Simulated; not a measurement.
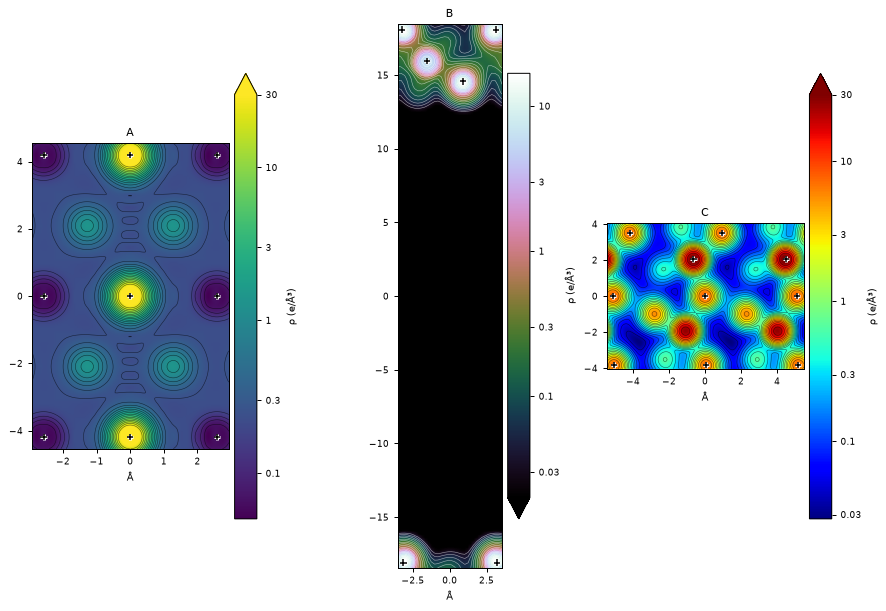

The valence electron density of 3 systems, each on a plane through atoms (crosses mark nuclei in the plane).

The calculation used an electronic-structure code, DFT r2SCAN, scalar-relativistic, plane waves, PAW.

System 1: Te2Mo, the (010) plane of the conventional cell. Space group P2₁/m; a cell that goes back to a database of computed crystals (as listed there, or changed since), not necessarily the ambient phase; computed without spin polarisation.

System 2: HfO2, the (011) plane of the conventional cell. Space group P2₁/c.

```
Hf O
1.0
     5.11419    0.00000   -0.00625
     0.00000    5.18172    0.00000
    -0.86439    0.00000    5.22446
Hf O
4 8
Direct
  0.27620 0.04183 0.20821
  0.72380 0.54183 0.29179
  0.72380 0.95817 0.79179
  0.27620 0.45817 0.70821
  0.44795 0.75765 0.47850
  0.55205 0.25765 0.02150
  0.55205 0.24235 0.52150
  0.44795 0.74235 0.97850
  0.07006 0.33377 0.34402
  0.92994 0.83377 0.15598
  0.92994 0.66623 0.65598
  0.07006 0.16623 0.84402
```

System 3: AlCu3, the (100) plane of the conventional cell. Space group P6₃/mmc; a cell that goes back to a database of computed crystals (as listed there, or changed since), not necessarily the ambient phase; computed without spin polarisation.

### Match each panel to its system.

Panel A is system 3, AlCu3: the plane holds Al and Cu. Al–Cu (2.58 Å): ρ is about 0.27 e/Å³ halfway. Panel B is system 1, Te2Mo: the plane holds Te and Mo. Te–Mo (2.71 Å): ρ is about 0.44 e/Å³ halfway. Panel C is system 2, HfO2: the plane holds Hf and O. Hf–O (2.14 Å): ρ is about 0.65 e/Å³ halfway.

Wall times: r2SCAN cell relaxation (8 atoms), 2 min on 2 threads; r2SCAN single point (2 runs, 6 to 12 atoms), 2.9 to 3.8 min each on 1 to 2 threads. They ran on various AMD EPYC and Intel Xeon processors. Launch command of the longest: `dft run input.yaml --threads 1 --pin off --max-ram 2560MiB --backend cpu --events-out ev --progress --plain --runs-dir out`. This isn't a like-for-like benchmark. The hosts were shared with other jobs. The program was a development build.
